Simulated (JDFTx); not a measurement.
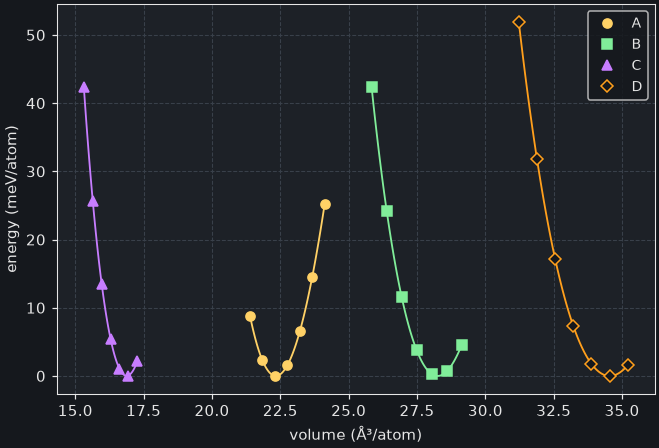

The picture above shows the energy against volume, with one curve for each compound, for BeSe, HgTe, InAs and ZnSe (all in space group F-43m (No. 216)). The labels are replaced by letters.

Calculation (JDFTx 1.7.0 (patched build)): plane-wave DFT, no spin polarisation; energies at scaled volumes of the given cell, shape and fractions fixed, counted from the fit's minimum, third-order Birch-Murnaghan fit. Level: PBEsol.

- occupations: Fermi–Dirac
- smearing width: 0.05 eV
- potentials: PseudoDojo SR PBEsol 0.4.1 standard

> Which letter stands for which compound?

A: ZnSe; B: InAs; C: BeSe; D: HgTe.

Limits of the calculation: spin-orbit coupling left out, heavy elements (HgTe).
